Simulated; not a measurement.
System: Ta, space group Fm-3m (No. 225).

The given structure:
```xyz
1
Lattice="0.0000 2.0893 2.0893 2.0893 0.0000 2.0893 2.0893 2.0893 0.0000" Properties=species:S:1:pos:R:3 pbc="T T T"
Ta    0.0000    0.0000    0.0000
```

Input of one of the runs behind the figure:
```
crystal:
  lattice:
    - [0.0, 2.0892757308, 2.0892757308]
    - [2.0892757308, 0.0, 2.0892757308]
    - [2.0892757308, 2.0892757308, 0.0]
  atoms:
    - { symbol: Ta, position: [0.0, 0.0, 0.0] }
basis:
  ecutwfc: 420
kpoints:
  mp_grid: { grid: [20, 20, 20] }
hamiltonian:
  xc: pbesol
scf:
  occupations: { method: fermi_dirac, width: 0.15 }
output:
  eigenvalues: true
phonons:
  method: dfpt
  eigenvectors: true
  qmesh: [2, 2, 2]
  temperatures: { t_max: 1000, t_step: 100 }
  qpath:
    path:
      - [[0.0, 0.0, 0.0], [0.5, 0.0, 0.5], [0.625, 0.25, 0.625]]
      - [[0.375, 0.375, 0.75], [0.0, 0.0, 0.0], [0.5, 0.5, 0.5], [0.5, 0.25, 0.75], [0.5, 0.0, 0.5]]
    npoints: 8
```

Run as:
```bash
dft run input.yaml --threads 1 --pin off --max-ram 3072MiB --backend cpu --events-out ev --progress --plain --runs-dir out
```

Method: mode Grüneisen parameters, minus d ln(frequency) over d ln(volume), from cells at 0.98 and 1.02 times the rest volume with shape and atoms relaxed, modes matched by rank; plane waves with PAW datasets, Γ-centred k mesh. Level: PBEsol, no spin polarisation.

```
       setting            value
   wave cutoff           420 eV
        k mesh         20×20×20
   occupations      Fermi–Dirac
smearing width          0.15 eV
 phonon method  linear response
        q mesh            2×2×2
```

What does the calculation give for the mode Grüneisen parameters against frequency?

They run from 0.72 to 2.12; none is negative, so every mode shown stiffens under compression.

| at | frequency (cm⁻¹) | γ |
| --- | --- | --- |
| (0 0 −0.5) | 38.4 | 0.72 |
| (0 0 −0.5) | 38.4 | 0.72 |
| (0 0 −0.5) | 190.8 | 2.07 |
| (0 −0.5 −0.5) | 112.8 | 1.89 |
| (0 −0.5 −0.5) | 112.8 | 1.89 |
| (0 −0.5 −0.5) | 153.1 | 2.12 |

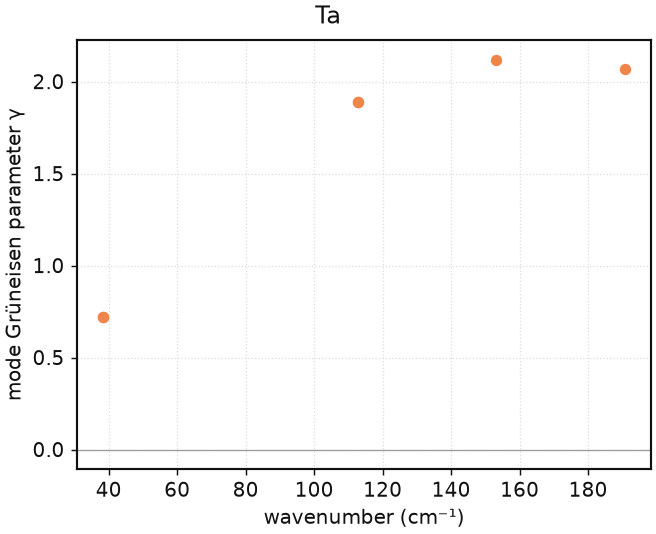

Note: levels loosely converged; metal sensitive to the k mesh; vibrations at or below zero.

Wall time of the runs: PBEsol single point (2 runs), 3.2 s each; PBEsol cell relaxation, 15 s; PBEsol phonon run (3 runs), 88 to 89 s each. They ran on one thread of Arm Neoverse V1. The times give a sense of scale, and aren't a controlled comparison. The hosts were shared with other jobs. The program was a development build.
